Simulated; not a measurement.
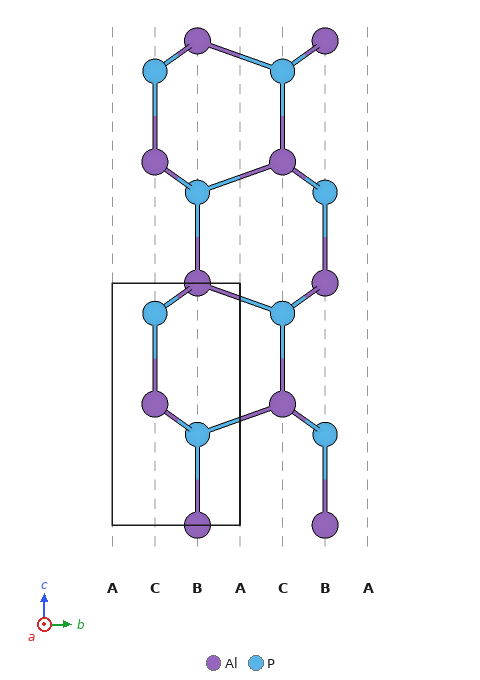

Projection along an edge of the hexagonal mesh, stacking direction c upwards. The dashed lines mark the three columns A (0, 0), B (1/3, 2/3) and C (2/3, 1/3). The sequence starts with the first layer at or above the cell's origin.

System AlP (space group P6_3mc, No. 186); source of the atomic positions: coordinates from a relaxation with DFT, r2SCAN, plane waves, PAW.

Read off the stacking sequence over one period.

Al(B) – P(B) – Al(C) – P(C) (four layers in 6.35 Å).

How are the P layers alone stacked?

P layers alone: BC, the hexagonal close-packed type.

Which positions between or in the P layers do the other atoms fill?

Al: two tetrahedral sites, counted in one hexagonal cell.

What short polytype symbol fits?

Polytype symbol 2H, the symbol of a tetrahedral polytype (number of double layers in the repeat and lattice).

The r2SCAN relaxation behind this (4 atoms in its input) took 9.7 s of wall time on 2 threads of AMD EPYC 9R45 (Zen 5). The host was shared, and the program was a development build.
